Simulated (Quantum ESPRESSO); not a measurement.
Optical-spectrum calculation, with input and output: TiO$_{2}$ (part 3 of 3)

The same run, continued: TiO$_{2}$ (12 atoms in the cell); Kohn-Sham DFT of a periodic cell, RPBE with D3, SG15 PBE 1.2, no spin polarisation (Quantum ESPRESSO 7.5); cutoff 952.4 eV, 3×3×3 k-mesh, fixed occupations. The structure derives from a Materials Project entry.

Geometry of the input (Å; fractional positions):
```
-2.9732  3.2874  3.2874
2.9732  -3.2874  3.2874
2.9732  3.2874  -3.2874
Ti 0.0000  0.5000  -0.0000
Ti -0.0000  -0.0000  0.5000
Ti 0.4952  0.2452  0.2500
Ti 0.5048  0.7548  0.7500
O  0.6951  0.6952  0.5001
O  0.6951  0.1949  0.9999
O  0.8045  0.7496  0.0549
O  0.1947  0.7496  0.4451
O  0.8053  0.2504  0.5549
O  0.3049  0.8051  0.0001
O  0.1955  0.2504  0.9451
O  0.3049  0.3048  0.4999
```

## Log, continued
```
   -48.0985 -48.0883 -48.0600 -48.0528 -24.6058 -24.5999 -24.3670 -24.3634
   -24.2820 -24.2765 -24.2612 -24.2543 -24.2542 -24.2482 -24.1911 -24.1757
    -8.7579  -8.1136  -8.0347  -8.0341  -7.5343  -7.4556  -7.4549  -7.4362
     3.8676   4.0779   4.1160   4.1166   4.9702   4.9784   4.9958   5.2582
     5.2710   5.6371   5.6421   5.9697   6.1706   6.3980   6.3989   6.9955
     7.1197   7.2781   7.2827   7.7010   7.9909   7.9912   8.0652   8.5292
    10.9687  10.9693  11.2209  11.4722  11.7407  11.8054  11.9371  12.0972
    12.1071  12.6148  12.6197  12.8837  13.8218  13.8253  13.9593  15.0986
    15.1331  15.5657  15.6659  15.6659  18.0565  20.0284  21.2270  21.2293
    21.4717  22.8599  22.8622  23.3161  24.3094  24.9455  24.9529  25.0324
    26.1455  26.1493  26.5622  26.5628  26.5977  28.0386  28.0463  28.2034
    28.2316  29.5479  30.0832  31.0641  31.3323  31.4063  31.9417  31.9504
    32.9828  33.1528  34.2431

          k = 0.3093-0.0000-0.2798 (  8577 PWs)   bands (ev):

   -48.0901 -48.0783 -48.0694 -48.0619 -24.5009 -24.4984 -24.3692 -24.3427
   -24.3117 -24.3012 -24.2932 -24.2903 -24.2556 -24.2500 -24.2413 -24.2369
    -8.6863  -8.0215  -7.8602  -7.8305  -7.7455  -7.6140  -7.5929  -7.4684
     3.8215   4.3404   4.4194   4.4568   4.4692   4.6221   4.7825   5.0353
     5.2656   5.3760   5.8438   6.0588   6.5583   6.6163   6.6522   6.8516
     6.9049   7.0511   7.4170   7.7458   7.8548   7.9018   8.1854   8.5497
    11.2046  11.2617  11.2849  11.6682  11.7988  11.9064  11.9105  11.9439
    11.9528  12.1156  12.5132  12.9493  13.7749  13.8824  14.6178  14.6809
    14.7526  15.0222  15.4590  15.7910  18.2625  20.3994  21.4048  21.4612
    21.6853  22.6780  23.6435  23.8490  24.1956  24.2474  24.5046  25.0847
    26.0219  26.3740  26.5677  26.7015  26.9525  27.2142  28.1089  28.1716
    28.2491  29.2150  29.3788  30.7993  31.0803  31.2537  32.4693  33.0041
    33.2089  33.3219  33.4139

          k =-0.3093-0.5596-0.2798 (  8588 PWs)   bands (ev):

   -48.0878 -48.0805 -48.0697 -48.0617 -24.5080 -24.4994 -24.3496 -24.3479
   -24.3018 -24.2978 -24.2900 -24.2861 -24.2555 -24.2533 -24.2528 -24.2496
    -8.2352  -8.2343  -8.1281  -7.8948  -7.6321  -7.5934  -7.5918  -7.5618
     4.2741   4.2773   4.5252   4.6466   4.7147   4.8188   4.8215   4.9890
     5.2726   5.6555   5.9798   5.9808   6.1355   6.5526   6.5531   6.7628
     6.8435   6.9178   6.9199   7.2976   7.5957   8.0564   8.0572   8.1897
    11.0113  11.5558  11.5578  11.6020  11.8427  11.8459  11.9797  12.1267
    12.4022  12.4067  12.5174  12.6327  13.8250  13.8995  14.3749  14.3771
    15.1237  15.1255  15.2044  15.6707  19.9093  19.9171  20.0583  21.6736
    22.9739  22.9766  23.5658  24.0349  24.5420  24.5472  24.6903  24.9584
    25.4239  25.7764  26.5907  26.6004  26.7468  27.4812  27.8068  27.8199
    28.4009  28.8113  29.7436  29.7461  30.8271  32.0128  32.0188  32.3869
    33.2025  33.2052  34.3047

          k = 0.3093-0.2798-0.0000 (  8577 PWs)   bands (ev):

   -48.0901 -48.0783 -48.0694 -48.0619 -24.5056 -24.4933 -24.3681 -24.3446
   -24.3136 -24.3043 -24.2918 -24.2852 -24.2543 -24.2484 -24.2439 -24.2381
    -8.6866  -8.0213  -7.8601  -7.8305  -7.7461  -7.6130  -7.5917  -7.4699
     3.8185   4.3458   4.4153   4.4502   4.4713   4.6251   4.7902   5.0301
     5.2668   5.3743   5.8435   6.0592   6.5595   6.6304   6.6412   6.8503
     6.9039   7.0485   7.4219   7.7458   7.8551   7.8988   8.1854   8.5492
    11.2015  11.2568  11.2952  11.6721  11.8030  11.8751  11.9203  11.9575
    11.9579  12.1143  12.5097  12.9488  13.7743  13.8784  14.6120  14.6708
    14.7625  15.0286  15.4616  15.7909  18.2621  20.3976  21.4283  21.4371
    21.6884  22.6795  23.6347  23.8556  24.1929  24.2475  24.5044  25.0858
    26.0142  26.3761  26.5709  26.7047  26.9471  27.2254  28.1130  28.1629
    28.2488  29.1933  29.4103  30.7993  31.0559  31.2683  32.4713  33.0012
    33.2210  33.3403  33.3802

          k = 0.6187-0.0000-0.0000 (  8611 PWs)   bands (ev):

   -48.0878 -48.0805 -48.0708 -48.0606 -24.5027 -24.4889 -24.3759 -24.3750
   -24.3094 -24.3073 -24.2919 -24.2849 -24.2402 -24.2396 -24.2390 -24.2372
    -8.2644  -8.2630  -8.2307  -7.6786  -7.6779  -7.6263  -7.5492  -7.5477
     3.8494   3.8523   4.4789   4.5393   4.6589   4.6700   5.0343   5.0355
     5.2656   5.4613   5.9216   6.8358   6.8502   6.9216   6.9393   6.9756
     6.9760   7.0193   7.0284   7.3795   7.3828   7.5175   7.5192   8.0340
    11.2404  11.2619  11.2706  11.6045  11.6211  11.6379  12.0338  12.2580
    12.2628  12.4072  12.4097  12.5665  14.0358  14.6469  14.6510  14.7661
    14.7724  14.8732  15.0179  15.0341  19.4952  20.5916  20.5924  22.2555
    22.2601  23.0764  23.4675  23.4692  23.8405  24.3332  24.3389  25.5628
    26.4709  26.5166  26.5878  26.6379  26.9322  26.9355  27.3927  27.8564
    27.8637  29.8101  29.8115  30.4786  31.3378  31.3434  31.8595  31.8696
    32.8488  32.8517  33.8700

          k =-0.0000-0.5596-0.0000 (  8580 PWs)   bands (ev):

   -48.0975 -48.0893 -48.0600 -48.0528 -24.6053 -24.5937 -24.4002 -24.3726
   -24.2722 -24.2675 -24.2542 -24.2532 -24.2496 -24.2452 -24.1879 -24.1787
    -8.6149  -8.2894  -8.0300  -7.8164  -7.6917  -7.5222  -7.4667  -7.4116
     3.5444   3.9858   4.2589   4.7281   4.9124   4.9839   5.1295   5.1814
     5.2403   5.4202   6.1580   6.1879   6.3027   6.4350   6.6680   6.9621
     7.1950   7.1964   7.3565   7.3643   7.4664   7.5430   7.7123   8.2438
    10.8588  11.2560  11.3333  11.4305  11.6984  11.8168  12.0833  12.0950
    12.2858  12.3474  12.7935  12.7975  13.6890  14.2019  14.4394  14.7921
    15.0229  15.1124  15.3494  15.5419  19.0874  20.4640  21.1648  21.3639
    21.5199  22.9259  23.2860  23.7933  23.9377  24.3337  24.8074  25.3621
    25.4529  26.2205  26.7723  26.7892  26.9353  27.3381  27.5090  28.9272
    29.7901  30.3303  30.4820  30.4853  30.5452  30.7376  31.3470  31.4534
    31.7952  32.5496  33.6686

          k =-0.3093-0.2798-0.5596 (  8588 PWs)   bands (ev):

   -48.0878 -48.0805 -48.0697 -48.0617 -24.5080 -24.4994 -24.3496 -24.3479
   -24.3018 -24.2978 -24.2900 -24.2861 -24.2555 -24.2533 -24.2528 -24.2496
    -8.2352  -8.2343  -8.1281  -7.8948  -7.6321  -7.5934  -7.5918  -7.5618
     4.2741   4.2773   4.5252   4.6466   4.7147   4.8188   4.8215   4.9890
     5.2726   5.6555   5.9798   5.9808   6.1355   6.5526   6.5531   6.7628
     6.8435   6.9178   6.9199   7.2976   7.5957   8.0564   8.0572   8.1897
    11.0113  11.5558  11.5578  11.6020  11.8427  11.8459  11.9797  12.1267
    12.4022  12.4067  12.5174  12.6327  13.8250  13.8995  14.3749  14.3771
    15.1237  15.1255  15.2044  15.6707  19.9093  19.9171  20.0583  21.6736
    22.9739  22.9766  23.5658  24.0349  24.5420  24.5472  24.6903  24.9584
    25.4239  25.7764  26.5907  26.6004  26.7468  27.4812  27.8068  27.8199
    28.4009  28.8113  29.7436  29.7461  30.8271  32.0128  32.0188  32.3869
    33.2025  33.2052  34.3047

          k =-0.0000-0.0000-0.5596 (  8580 PWs)   bands (ev):

   -48.0974 -48.0893 -48.0600 -48.0528 -24.5999 -24.5994 -24.4014 -24.3699
   -24.2771 -24.2602 -24.2600 -24.2550 -24.2481 -24.2424 -24.1879 -24.1788
    -8.6140  -8.2904  -8.0306  -7.8163  -7.6905  -7.5240  -7.4675  -7.4097
     3.5468   3.9843   4.2599   4.7243   4.9181   4.9837   5.1316   5.1794
     5.2403   5.4191   6.1505   6.1836   6.3041   6.4354   6.6711   6.9701
     7.1794   7.2185   7.3523   7.3577   7.4673   7.5403   7.7133   8.2453
    10.8525  11.2655  11.3191  11.4456  11.7396  11.7738  12.0806  12.0936
    12.2780  12.3485  12.7928  12.8034  13.6912  14.2056  14.4448  14.7891
    15.0211  15.1143  15.3424  15.5437  19.0881  20.4688  21.1598  21.3548
    21.5259  22.9254  23.2881  23.8016  23.9372  24.3298  24.8071  25.3660
    25.4532  26.2240  26.7230  26.8208  26.9379  27.3407  27.5098  28.9280
    29.8019  30.3200  30.4817  30.4939  30.5255  30.7384  31.3433  31.4558
    31.8005  32.5468  33.6709

          k =-0.6187-0.5596-0.5596 (  8588 PWs)   bands (ev):

   -48.0878 -48.0805 -48.0697 -48.0617 -24.5080 -24.4994 -24.3496 -24.3479
   -24.3018 -24.2978 -24.2900 -24.2861 -24.2555 -24.2533 -24.2528 -24.2496
    -8.2352  -8.2343  -8.1281  -7.8948  -7.6321  -7.5934  -7.5918  -7.5618
     4.2741   4.2773   4.5252   4.6466   4.7147   4.8188   4.8215   4.9890
     5.2726   5.6555   5.9798   5.9808   6.1355   6.5526   6.5531   6.7628
     6.8435   6.9178   6.9199   7.2976   7.5957   8.0564   8.0572   8.1897
    11.0113  11.5558  11.5578  11.6020  11.8427  11.8459  11.9797  12.1267
    12.4022  12.4067  12.5174  12.6327  13.8250  13.8995  14.3749  14.3771
    15.1237  15.1255  15.2044  15.6707  19.9093  19.9171  20.0583  21.6736
    22.9739  22.9766  23.5658  24.0349  24.5420  24.5472  24.6903  24.9584
    25.4239  25.7764  26.5907  26.6004  26.7468  27.4812  27.8068  27.8199
    28.4009  28.8113  29.7436  29.7461  30.8271  32.0128  32.0188  32.3869
    33.2025  33.2052  34.3047

     highest occupied, lowest unoccupied level (ev):     8.9040   10.8021

!    total energy              =    -719.27042035 Ry
     estimated scf accuracy    <          1.5E-09 Ry

     The total energy is the sum of the following terms:
     one-electron contribution =    -252.77768696 Ry
     hartree contribution      =     170.81821856 Ry
     xc contribution           =    -113.94585062 Ry
     ewald contribution        =    -523.11573175 Ry
     DFT-D3 Dispersion         =      -0.24936958 Ry

     convergence has been achieved in  13 iterations

     Forces acting on atoms (cartesian axes, Ry/au):

     atom    1 type  1   force =     0.00000052   -0.00000004   -0.00000015
     atom    2 type  1   force =    -0.00000054   -0.00000004   -0.00000010
     atom    3 type  1   force =     0.00000008   -0.00000006    0.00076117
     atom    4 type  1   force =    -0.00000006   -0.00000006   -0.00076140
     atom    5 type  2   force =     0.00083752   -0.00000006   -0.00087076
     atom    6 type  2   force =    -0.00083762   -0.00000005   -0.00087093
     atom    7 type  2   force =     0.00000004    0.00128729    0.00049636
     atom    8 type  2   force =     0.00000000   -0.00128748    0.00049633
     atom    9 type  2   force =     0.00000003    0.00128770   -0.00049625
     atom   10 type  2   force =     0.00083781   -0.00000004    0.00087111
     atom   11 type  2   force =     0.00000004   -0.00128707   -0.00049636
     atom   12 type  2   force =    -0.00083781   -0.00000007    0.00087098

     Total force =     0.003823     Total SCF correction =     0.000037

     Computing stress (Cartesian axis) and pressure

          total   stress  (Ry/bohr**3)                   (kbar)     P=      -48.27
  -0.00033347   0.00000000   0.00000000          -49.05        0.00        0.00
   0.00000000  -0.00032841  -0.00000000            0.00      -48.31       -0.00
   0.00000000  -0.00000000  -0.00032245            0.00       -0.00      -47.43

=------------------------------------------------------------------------------=
   JOB DONE.
=------------------------------------------------------------------------------=
```

## File epsilon.out
```
This program is part of the open-source Quantum ESPRESSO suite
     for quantum simulation of materials; please cite
         "P. Giannozzi et al., J. Phys.:Condens. Matter 21 395502 (2009);
         "P. Giannozzi et al., J. Phys.:Condens. Matter 29 465901 (2017);
         "P. Giannozzi et al., J. Chem. Phys. 152 154105 (2020);
          URL
     in publications or presentations arising from this work. More details at

     Reading input file...
     Broadcasting variables...
     Reading PW restart file...

     ./tmp/pwscf.save/

     IMPORTANT: XC functional enforced from input :
     Exchange-correlation= RPBE
                           (   1   4  44   4   0   0   0)
     Any further DFT definition will be discarded
     Please, verify this is what you really want

     G-vector sticks info
     --------------------
     sticks:   dense  smooth     PW     G-vecs:    dense   smooth      PW
     Sum        2317    2317    655                68609    68609   10489

     Using Slab Decomposition

     Fermi energy [eV] is:  8.90400
     The system is a dielectric...
     metallic system: redefining wmin =     0.000000

     Performing eps calculation...

     xx,yy,zz plasmon frequences [eV] are:    22.350167980   21.825982972   21.825550792

     Writing output on file...

=------------------------------------------------------------------------------=
   JOB DONE.
=------------------------------------------------------------------------------=
```

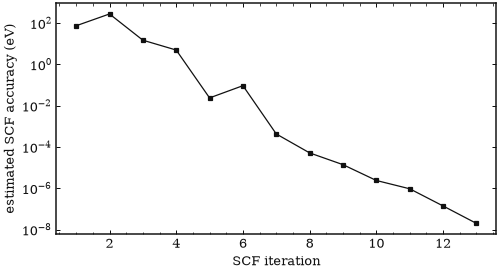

*Convergence of the self-consistent field: estimated SCF accuracy against the iteration.*

The field takes 13 iterations in all.

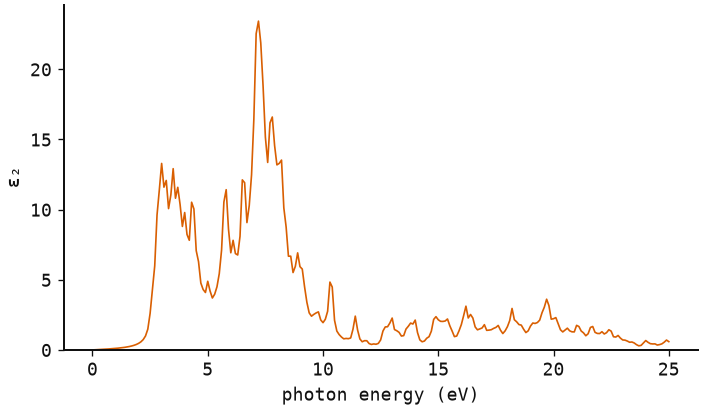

*Imaginary part of the dielectric function (first component that the program prints).*

The highest peak, 23.4, lies at 7.20 eV.

## Key numbers

```tsv
quantity	value
outcome	converged
space group (tolerance 0.01 Å)	Imma (74)
electrons treated	96
free energy	−9786.1726 eV
gap on the k-point mesh	1.90 eV
pressure	−4.83 GPa
largest force (length of the vector)	0.035 eV/Å
hardware	1 thread of Arm Neoverse V2, 24 GiB of memory available, shared host
wall time	10 min
peak memory	0.51 GiB
```

The record of the run, not the program, notes: potentials made for another functional. Points of doubt noted for this run: coarse mesh; potentials made for another functional.
